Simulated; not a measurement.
## Phonon calculation, with input and output: BaTiO3 (part 2 of 2)

The same run, continued: BaTiO3 (R3m, 10 atoms in the cell); DFT r2SCAN+U, scalar-relativistic, plane waves, PAW, Ueff = 4 eV on Ti d; cutoff 500 eV, 6×6×4 k-mesh, Gaussian smearing of 0.05 eV. The structure derives from an entry of the Crystallography Open Database. The run did not end well. It belongs to a series of runs on one base structure; here: zone-centre modes of this cell by finite displacements.

Geometry of the input (Å; fractional positions):
```
2.8369  1.6379  2.3210
-2.8369  1.6379  2.3210
0.0000  -6.5515  4.6420
Ba 1.0000  1.0000  0.5000
Ba 1.0000  1.0000  1.0000
Ti 0.5077  0.5077  0.2539
Ti 0.5077  0.5077  0.7539
O  0.4923  0.4923  0.4933
O  0.4923  0.4923  0.9933
O  0.4923  0.9865  0.2461
O  0.4923  0.9865  0.7461
O  0.9865  0.4923  0.2461
O  0.9865  0.4923  0.7461
```

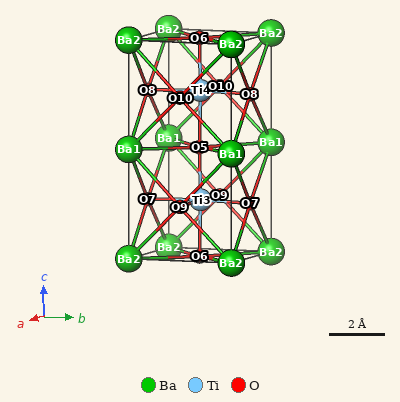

The input geometry (ball-and-stick view of the cell of the calculation, seen slightly off an axis; atoms are numbered from 1 in the order of the input).

**Output, continued**
```
SCF iter   1: F=—  HF=-20360.877571 eV  |F-HF|=—  |Δ(HF+E_count)|=         —  Δρ=1.13e-3  dr2=1.84e-3  dr2_τ=2.06e-4  ethr=2.17e-6  ⟨swp⟩=1.2  Hψ=10089  notcnv=0  defer=12
preconditioner: auto → Resta (q_TF=auto, 2.518 Å⁻¹)  ε∞=5.2  [insulator: Δε(μ)=2.878 eV  Ē_g=12.672 eV  σ=0.050 eV  W_gap=1.00  n_scr=38 (ndim 8)  ℏωp=26.1 eV  f_vac=0.000  D(μ)=0.00/eV (n_scr^D=0)  ε∞_Penn≈5.2]
SCF iter   2: F=—  HF=-20360.877314 eV  |F-HF|=—  |Δ(HF+E_count)|=   2.58e-4  Δρ=5.37e-4  dr2=4.33e-4  dr2_τ=3.44e-5  ethr=2.17e-6  ⟨swp⟩=2.0  Hψ=3186  notcnv=0  defer=12
SCF iter   3: F=—  HF=-20360.877235 eV  |F-HF|=—  |Δ(HF+E_count)|=   7.89e-5  Δρ=2.87e-4  dr2=1.13e-4  dr2_τ=1.69e-5  ethr=5.41e-7  ⟨swp⟩=2.0  Hψ=3592  notcnv=0  defer=12
SCF iter   4: F=—  HF=-20360.877220 eV  |F-HF|=—  |Δ(HF+E_count)|=   1.44e-5  Δρ=8.05e-5  dr2=5.54e-6  dr2_τ=5.65e-7  ethr=1.41e-7  ⟨swp⟩=2.0  Hψ=3563  notcnv=0  defer=12
SCF iter   5: F=—  HF=-20360.877216 eV  |F-HF|=—  |Δ(HF+E_count)|=   4.64e-6  Δρ=3.96e-5  dr2=1.75e-6  dr2_τ=2.57e-7  ethr=6.92e-9  ⟨swp⟩=2.0  Hψ=3628  notcnv=0  defer=12
SCF iter   6: F=—  HF=-20360.877215 eV  |F-HF|=—  |Δ(HF+E_count)|=   9.19e-8  Δρ=1.01e-5  dr2=6.77e-8  dr2_τ=9.30e-9  ethr=2.19e-9  ⟨swp⟩=2.0  Hψ=3607  notcnv=0  defer=12
SCF iter   7: F=—  HF=-20360.877215 eV  |F-HF|=—  |Δ(HF+E_count)|=   1.49e-8  Δρ=2.76e-6  dr2=7.19e-9  dr2_τ=8.74e-10  ethr=8.46e-11  ⟨swp⟩=2.0  Hψ=3587  notcnv=0  defer=12
SCF iter   8: F=—  HF=-20360.877215 eV  |F-HF|=—  |Δ(HF+E_count)|=   2.87e-9  Δρ=8.54e-7  dr2=9.06e-10  dr2_τ=1.08e-10  ethr=8.99e-12  ⟨swp⟩=2.4  Hψ=3556  notcnv=0  defer=12
SCF iter   9: F=—  HF=-20360.877215 eV  |F-HF|=—  |Δ(HF+E_count)|=  4.37e-11  Δρ=4.22e-7  dr2=2.14e-10  dr2_τ=2.69e-11  ethr=1.13e-12  ⟨swp⟩=2.0  Hψ=3663  notcnv=0  defer=12
SCF iter  10: F=-20360.877215 eV  HF=-20360.877215 eV  |F-HF|=1.82e-11  |Δ(HF+E_count)|=  2.91e-11  Δρ=1.46e-7  dr2=2.48e-11  dr2_τ=2.79e-12  ethr=1.00e-12  ⟨swp⟩=4.1  Hψ=7870  notcnv=0
SCF 7 converged in 10 iterations: F = -20360.877215 eV  dr2 = 2.48e-11
iter 1 solved again at ethr=2.38e-8 eV; its pass at ethr=3.10e-3 eV (dr2=1.91e-5 eV) is discarded
SCF iter   1: F=—  HF=-20360.877154 eV  |F-HF|=—  |Δ(HF+E_count)|=         —  Δρ=1.85e-4  dr2=1.80e-5  dr2_τ=2.26e-4  ethr=2.38e-8  ⟨swp⟩=2.2  Hψ=8404  notcnv=0  defer=95
preconditioner: auto → Resta (q_TF=auto, 2.518 Å⁻¹)  ε∞=5.2  [insulator: Δε(μ)=2.876 eV  Ē_g=12.673 eV  σ=0.050 eV  W_gap=1.00  n_scr=38 (ndim 8)  ℏωp=26.1 eV  f_vac=0.000  D(μ)=0.00/eV (n_scr^D=0)  ε∞_Penn≈5.2]
SCF iter   2: F=—  HF=-20360.877200 eV  |F-HF|=—  |Δ(HF+E_count)|=   4.58e-5  Δρ=1.01e-4  dr2=4.22e-6  dr2_τ=1.40e-6  ethr=2.25e-8  ⟨swp⟩=2.0  Hψ=4008  notcnv=0  defer=95
SCF iter   3: F=—  HF=-20360.877200 eV  |F-HF|=—  |Δ(HF+E_count)|=   7.53e-9  Δρ=5.58e-5  dr2=7.44e-7  dr2_τ=2.36e-7  ethr=5.28e-9  ⟨swp⟩=2.0  Hψ=3089  notcnv=0  defer=95
SCF iter   4: F=—  HF=-20360.877201 eV  |F-HF|=—  |Δ(HF+E_count)|=   5.84e-7  Δρ=1.60e-5  dr2=7.70e-8  dr2_τ=2.15e-8  ethr=9.31e-10  ⟨swp⟩=2.0  Hψ=3454  notcnv=0  defer=95
SCF iter   5: F=—  HF=-20360.877201 eV  |F-HF|=—  |Δ(HF+E_count)|=   4.92e-8  Δρ=2.66e-6  dr2=4.33e-9  dr2_τ=5.90e-10  ethr=9.63e-11  ⟨swp⟩=2.0  Hψ=4114  notcnv=0  defer=95
SCF iter   6: F=—  HF=-20360.877201 eV  |F-HF|=—  |Δ(HF+E_count)|=   2.10e-9  Δρ=1.13e-6  dr2=1.28e-9  dr2_τ=1.63e-10  ethr=5.41e-12  ⟨swp⟩=2.0  Hψ=4125  notcnv=0  defer=95
SCF iter   7: F=—  HF=-20360.877201 eV  |F-HF|=—  |Δ(HF+E_count)|=  7.28e-12  Δρ=3.58e-7  dr2=1.22e-10  dr2_τ=2.01e-11  ethr=1.60e-12  ⟨swp⟩=2.0  Hψ=3414  notcnv=0  defer=95
SCF iter   8: F=-20360.877201 eV  HF=-20360.877201 eV  |F-HF|=1.09e-11  |Δ(HF+E_count)|=  1.82e-11  Δρ=1.10e-7  dr2=1.75e-11  dr2_τ=1.75e-12  ethr=1.00e-12  ⟨swp⟩=4.0  Hψ=8053  notcnv=0
SCF 8 converged in 8 iterations: F = -20360.877201 eV  dr2 = 1.75e-11
iter 1 solved again at ethr=2.57e-6 eV; its pass at ethr=3.10e-3 eV (dr2=2.05e-3 eV) is discarded
SCF iter   1: F=—  HF=-20360.878973 eV  |F-HF|=—  |Δ(HF+E_count)|=         —  Δρ=1.11e-3  dr2=2.10e-3  dr2_τ=2.09e-4  ethr=2.57e-6  ⟨swp⟩=1.1  Hψ=17225  notcnv=0  defer=14
preconditioner: auto → Resta (q_TF=auto, 2.518 Å⁻¹)  ε∞=5.2  [insulator: Δε(μ)=2.902 eV  Ē_g=12.679 eV  σ=0.050 eV  W_gap=1.00  n_scr=38 (ndim 8)  ℏωp=26.1 eV  f_vac=0.000  D(μ)=0.00/eV (n_scr^D=0)  ε∞_Penn≈5.2]
SCF iter   2: F=—  HF=-20360.878573 eV  |F-HF|=—  |Δ(HF+E_count)|=   4.00e-4  Δρ=5.59e-4  dr2=5.10e-4  dr2_τ=3.41e-5  ethr=2.57e-6  ⟨swp⟩=2.3  Hψ=5157  notcnv=0  defer=14
SCF iter   3: F=—  HF=-20360.878473 eV  |F-HF|=—  |Δ(HF+E_count)|=   9.98e-5  Δρ=3.29e-4  dr2=1.47e-4  dr2_τ=2.12e-5  ethr=6.38e-7  ⟨swp⟩=2.0  Hψ=5751  notcnv=0  defer=14
SCF iter   4: F=—  HF=-20360.878451 eV  |F-HF|=—  |Δ(HF+E_count)|=   2.20e-5  Δρ=8.87e-5  dr2=7.21e-6  dr2_τ=7.48e-7  ethr=1.84e-7  ⟨swp⟩=2.0  Hψ=5361  notcnv=0  defer=14
SCF iter   5: F=—  HF=-20360.878451 eV  |F-HF|=—  |Δ(HF+E_count)|=   4.69e-7  Δρ=3.72e-5  dr2=1.41e-6  dr2_τ=2.23e-7  ethr=9.01e-9  ⟨swp⟩=2.0  Hψ=6269  notcnv=0  defer=14
SCF iter   6: F=—  HF=-20360.878451 eV  |F-HF|=—  |Δ(HF+E_count)|=  4.58e-10  Δρ=1.29e-5  dr2=1.59e-7  dr2_τ=3.06e-8  ethr=1.77e-9  ⟨swp⟩=2.0  Hψ=5920  notcnv=0  defer=14
SCF iter   7: F=—  HF=-20360.878451 eV  |F-HF|=—  |Δ(HF+E_count)|=   2.84e-9  Δρ=4.17e-6  dr2=1.10e-8  dr2_τ=1.43e-9  ethr=1.98e-10  ⟨swp⟩=2.0  Hψ=5756  notcnv=0  defer=14
SCF iter   8: F=—  HF=-20360.878451 eV  |F-HF|=—  |Δ(HF+E_count)|=   7.79e-9  Δρ=1.67e-6  dr2=3.21e-9  dr2_τ=4.11e-10  ethr=1.38e-11  ⟨swp⟩=2.0  Hψ=5911  notcnv=0  defer=14
SCF iter   9: F=—  HF=-20360.878451 eV  |F-HF|=—  |Δ(HF+E_count)|=  3.31e-10  Δρ=4.95e-7  dr2=3.26e-10  dr2_τ=4.01e-11  ethr=4.01e-12  ⟨swp⟩=2.0  Hψ=5866  notcnv=0  defer=14
SCF iter  10: F=-20360.878451 eV  HF=-20360.878451 eV  |F-HF|=3.64e-12  |Δ(HF+E_count)|=  1.82e-11  Δρ=1.48e-7  dr2=2.45e-11  dr2_τ=2.02e-12  ethr=1.00e-12  ⟨swp⟩=4.0  Hψ=12923  notcnv=0
SCF 9 converged in 10 iterations: F = -20360.878451 eV  dr2 = 2.45e-11
iter 1 solved again at ethr=3.00e-8 eV; its pass at ethr=3.10e-3 eV (dr2=2.40e-5 eV) is discarded
SCF iter   1: F=—  HF=-20360.878573 eV  |F-HF|=—  |Δ(HF+E_count)|=         —  Δρ=1.89e-4  dr2=2.24e-5  dr2_τ=2.19e-4  ethr=3.00e-8  ⟨swp⟩=2.2  Hψ=13675  notcnv=0  defer=143
preconditioner: auto → Resta (q_TF=auto, 2.518 Å⁻¹)  ε∞=5.3  [insulator: Δε(μ)=2.861 eV  Ē_g=12.659 eV  σ=0.050 eV  W_gap=1.00  n_scr=38 (ndim 8)  ℏωp=26.1 eV  f_vac=0.000  D(μ)=0.00/eV (n_scr^D=0)  ε∞_Penn≈5.3]
SCF iter   2: F=—  HF=-20360.878620 eV  |F-HF|=—  |Δ(HF+E_count)|=   4.64e-5  Δρ=1.06e-4  dr2=5.23e-6  dr2_τ=1.57e-6  ethr=2.80e-8  ⟨swp⟩=2.2  Hψ=6427  notcnv=0  defer=143
SCF iter   3: F=—  HF=-20360.878617 eV  |F-HF|=—  |Δ(HF+E_count)|=   3.00e-6  Δρ=5.66e-5  dr2=9.93e-7  dr2_τ=2.50e-7  ethr=6.54e-9  ⟨swp⟩=2.0  Hψ=5563  notcnv=0  defer=143
SCF iter   4: F=—  HF=-20360.878617 eV  |F-HF|=—  |Δ(HF+E_count)|=   6.25e-7  Δρ=2.02e-5  dr2=1.74e-7  dr2_τ=2.96e-8  ethr=1.24e-9  ⟨swp⟩=2.0  Hψ=5596  notcnv=0  defer=143
SCF iter   5: F=—  HF=-20360.878617 eV  |F-HF|=—  |Δ(HF+E_count)|=   6.91e-8  Δρ=3.92e-6  dr2=1.50e-8  dr2_τ=1.57e-9  ethr=2.17e-10  ⟨swp⟩=2.0  Hψ=6692  notcnv=0  defer=143
SCF iter   6: F=—  HF=-20360.878617 eV  |F-HF|=—  |Δ(HF+E_count)|=   1.51e-9  Δρ=1.42e-6  dr2=2.87e-9  dr2_τ=2.86e-10  ethr=1.87e-11  ⟨swp⟩=2.0  Hψ=6185  notcnv=0  defer=143
SCF iter   7: F=—  HF=-20360.878617 eV  |F-HF|=—  |Δ(HF+E_count)|=  7.28e-11  Δρ=5.65e-7  dr2=3.71e-10  dr2_τ=5.41e-11  ethr=3.59e-12  ⟨swp⟩=2.0  Hψ=5743  notcnv=0  defer=143
SCF iter   8: F=-20360.878617 eV  HF=-20360.878617 eV  |F-HF|=4.73e-11  |Δ(HF+E_count)|=  3.64e-12  Δρ=2.39e-7  dr2=6.69e-11  dr2_τ=8.66e-12  ethr=1.00e-12  ⟨swp⟩=4.5  Hψ=13259  notcnv=0
SCF 10 converged in 8 iterations: F = -20360.878617 eV  dr2 = 6.69e-11
iter 1 solved again at ethr=1.21e-6 eV; its pass at ethr=3.10e-3 eV (dr2=9.71e-4 eV) is discarded
SCF iter   1: F=—  HF=-20360.878373 eV  |F-HF|=—  |Δ(HF+E_count)|=         —  Δρ=5.35e-4  dr2=9.95e-4  dr2_τ=3.04e-5  ethr=1.21e-6  ⟨swp⟩=2.6  Hψ=10165  notcnv=0  defer=66
preconditioner: auto → Resta (q_TF=auto, 2.518 Å⁻¹)  ε∞=5.2  [insulator: Δε(μ)=2.845 eV  Ē_g=12.672 eV  σ=0.050 eV  W_gap=1.00  n_scr=38 (ndim 8)  ℏωp=26.1 eV  f_vac=0.000  D(μ)=0.00/eV (n_scr^D=0)  ε∞_Penn≈5.2]
SCF iter   2: F=—  HF=-20360.878262 eV  |F-HF|=—  |Δ(HF+E_count)|=   1.11e-4  Δρ=2.42e-4  dr2=2.29e-4  dr2_τ=7.47e-6  ethr=1.21e-6  ⟨swp⟩=2.5  Hψ=3292  notcnv=0  defer=66
SCF iter   3: F=—  HF=-20360.878222 eV  |F-HF|=—  |Δ(HF+E_count)|=   3.99e-5  Δρ=1.41e-4  dr2=3.82e-5  dr2_τ=4.50e-6  ethr=2.86e-7  ⟨swp⟩=2.0  Hψ=3372  notcnv=0  defer=66
SCF iter   4: F=—  HF=-20360.878220 eV  |F-HF|=—  |Δ(HF+E_count)|=   2.32e-6  Δρ=5.98e-5  dr2=4.47e-6  dr2_τ=4.43e-7  ethr=4.77e-8  ⟨swp⟩=2.0  Hψ=3271  notcnv=0  defer=66
SCF iter   5: F=—  HF=-20360.878218 eV  |F-HF|=—  |Δ(HF+E_count)|=   2.30e-6  Δρ=1.76e-5  dr2=3.80e-7  dr2_τ=3.59e-8  ethr=5.58e-9  ⟨swp⟩=2.0  Hψ=3517  notcnv=0  defer=66
SCF iter   6: F=—  HF=-20360.878218 eV  |F-HF|=—  |Δ(HF+E_count)|=   5.98e-8  Δρ=1.24e-5  dr2=1.80e-7  dr2_τ=2.53e-8  ethr=4.76e-10  ⟨swp⟩=2.0  Hψ=3626  notcnv=0  defer=66
SCF iter   7: F=—  HF=-20360.878218 eV  |F-HF|=—  |Δ(HF+E_count)|=   2.67e-8  Δρ=2.57e-6  dr2=4.45e-9  dr2_τ=6.10e-10  ethr=2.25e-10  ⟨swp⟩=2.0  Hψ=3393  notcnv=0  defer=66
SCF iter   8: F=—  HF=-20360.878218 eV  |F-HF|=—  |Δ(HF+E_count)|=   2.75e-9  Δρ=3.61e-7  dr2=1.55e-10  dr2_τ=1.47e-11  ethr=5.56e-12  ⟨swp⟩=2.0  Hψ=3571  notcnv=0  defer=66
SCF iter   9: F=-20360.878218 eV  HF=-20360.878218 eV  |F-HF|=3.64e-11  |Δ(HF+E_count)|=  5.46e-11  Δρ=1.96e-7  dr2=4.19e-11  dr2_τ=5.15e-12  ethr=1.00e-12  ⟨swp⟩=4.0  Hψ=8073  notcnv=0
SCF 11 converged in 9 iterations: F = -20360.878218 eV  dr2 = 4.19e-11
iter 1 solved again at ethr=1.68e-9 eV; its pass at ethr=3.10e-3 eV (dr2=1.34e-6 eV) is discarded
SCF iter   1: F=—  HF=-20360.878212 eV  |F-HF|=—  |Δ(HF+E_count)|=         —  Δρ=3.51e-5  dr2=9.23e-7  dr2_τ=1.09e-5  ethr=1.68e-9  ⟨swp⟩=3.0  Hψ=9156  notcnv=0  defer=71
preconditioner: auto → Resta (q_TF=auto, 2.518 Å⁻¹)  ε∞=5.2  [insulator: Δε(μ)=2.871 eV  Ē_g=12.674 eV  σ=0.050 eV  W_gap=1.00  n_scr=38 (ndim 8)  ℏωp=26.1 eV  f_vac=0.000  D(μ)=0.00/eV (n_scr^D=0)  ε∞_Penn≈5.2]
SCF iter   2: F=—  HF=-20360.878220 eV  |F-HF|=—  |Δ(HF+E_count)|=   8.06e-6  Δρ=1.99e-5  dr2=2.68e-7  dr2_τ=4.62e-8  ethr=1.15e-9  ⟨swp⟩=2.0  Hψ=3757  notcnv=0  defer=71
SCF iter   3: F=—  HF=-20360.878220 eV  |F-HF|=—  |Δ(HF+E_count)|=   2.95e-8  Δρ=7.49e-6  dr2=7.02e-8  dr2_τ=1.09e-8  ethr=3.34e-10  ⟨swp⟩=2.1  Hψ=3162  notcnv=0  defer=71
SCF iter   4: F=—  HF=-20360.878220 eV  |F-HF|=—  |Δ(HF+E_count)|=   4.95e-9  Δρ=2.01e-6  dr2=5.49e-9  dr2_τ=9.11e-10  ethr=8.78e-11  ⟨swp⟩=2.0  Hψ=3364  notcnv=0  defer=71
SCF iter   5: F=—  HF=-20360.878220 eV  |F-HF|=—  |Δ(HF+E_count)|=  6.98e-10  Δρ=9.88e-7  dr2=1.59e-9  dr2_τ=1.14e-10  ethr=6.86e-12  ⟨swp⟩=2.0  Hψ=3391  notcnv=0  defer=71
SCF iter   6: F=—  HF=-20360.878220 eV  |F-HF|=—  |Δ(HF+E_count)|=  1.42e-10  Δρ=1.01e-6  dr2=1.20e-9  dr2_τ=1.34e-10  ethr=1.99e-12  ⟨swp⟩=2.0  Hψ=3752  notcnv=0  defer=71
SCF iter   7: F=-20360.878220 eV  HF=-20360.878220 eV  |F-HF|=0.00e0  |Δ(HF+E_count)|=  2.22e-10  Δρ=1.29e-7  dr2=2.12e-11  dr2_τ=1.84e-12  ethr=1.00e-12  ⟨swp⟩=3.0  Hψ=9418  notcnv=0
SCF 12 converged in 7 iterations: F = -20360.878220 eV  dr2 = 2.12e-11
iter 1 solved again at ethr=7.13e-7 eV; its pass at ethr=3.10e-3 eV (dr2=5.70e-4 eV) is discarded
SCF iter   1: F=—  HF=-20360.878671 eV  |F-HF|=—  |Δ(HF+E_count)|=         —  Δρ=4.30e-4  dr2=5.25e-4  dr2_τ=2.08e-5  ethr=7.13e-7  ⟨swp⟩=3.0  Hψ=16882  notcnv=0  defer=98
preconditioner: auto → Resta (q_TF=auto, 2.518 Å⁻¹)  ε∞=5.2  [insulator: Δε(μ)=2.883 eV  Ē_g=12.672 eV  σ=0.050 eV  W_gap=1.00  n_scr=38 (ndim 8)  ℏωp=26.1 eV  f_vac=0.000  D(μ)=0.00/eV (n_scr^D=0)  ε∞_Penn≈5.2]
Step cancelled. What follows is not a result of the run: it is the report of the last solve that finished, which converged after 7 SCF iterations.
Free energy (F): -20360.878220 eV
Harris-Foulkes:  -20360.878220 eV  (|F-HF|=0.00e0)
Internal energy: -20360.878220 eV  (E = F + TS)
E sigma→0 (E₀):  -20360.878220 eV
Fermi energy:    11.464323 eV
--- Per-component energies (eV) ---
  E_band       = -362.598893
  E_kinetic    = 1946.442665
  E_local      = -4212.457759  (includes V_loc(G=0)·N_el)
  E_nonlocal   = 395.956725
  E_hartree    = 1638.792841
  E_xc         = -951.270486
  E_vxc        = -1209.219421  (∫ρ·V_xc dr)
  E_hubbard    = 6.525240  (on-site DFT+U / exact-exchange correction)
  E_vhub       = 4.609656  (the Hubbard potential's part of the band-sum identity)
  E_paw        = -13568.339397  (= ΣΔE_a)
  E_vpaw       = -639.023617  (= ΣTr[D̂ρ^β])
  E_aug_tail   = 0.006289  (compensation charges beyond the density's cutoff)
  E_vtau       = 73.500844  (kinetic-family band-sum trace: ∫τ·v_τ [+ j·A + Jᵃ·Aᵃ] dr)
  E_ewald      = -5615.976609
  E_core_change = -0.557728  (= ΣΔE_core)
  E_smearing   = -0.000000  (= −TS)
  E_closure    = 0.000000  (closes the sum)
  Σ components = -20360.878220   (vs F -20360.878220, Δ=0.00e0)
--- Forces (eV/Å), atoms counted from 1 ---
  atom   1  Ba     0.00000000     0.17789359    -0.03609406
  atom   2  Ba     0.00000000    -0.04912179     0.03649368
  atom   3  Ti     0.00000000    -0.03151720     0.00452714
  atom   4  Ti     0.00000000    -0.04631757    -0.00628878
  atom   5  O      0.00000000    -0.05689805     0.03243986
  atom   6  O      0.00000000     0.03563754    -0.02429768
  atom   7  O      0.00386799    -0.00633778    -0.00677083
  atom   8  O      0.00041146    -0.00850052     0.00338045
  atom   9  O     -0.00386799    -0.00633778    -0.00677083
  atom  10  O     -0.00041146    -0.00850052     0.00338045
  max |Σ_I F_I| component: 5.84e-7 eV/Å
End of that report.
Error: SIGTERM received: cancelled by the caller after 1 completed SCF iterations
```

**Outcome**

```csv
quantity,value
outcome,stopped at the time limit
space group (tolerance 0.01 Å),R3m (160)
wall time,9.5 min (CPU time 18 min)
peak memory,2.7 GiB
```

The run was cut off by its time limit, so the output is incomplete.

Hardware: 2 threads of Intel Xeon Platinum 8488C (Sapphire Rapids). The host was shared, and the program was a development build.
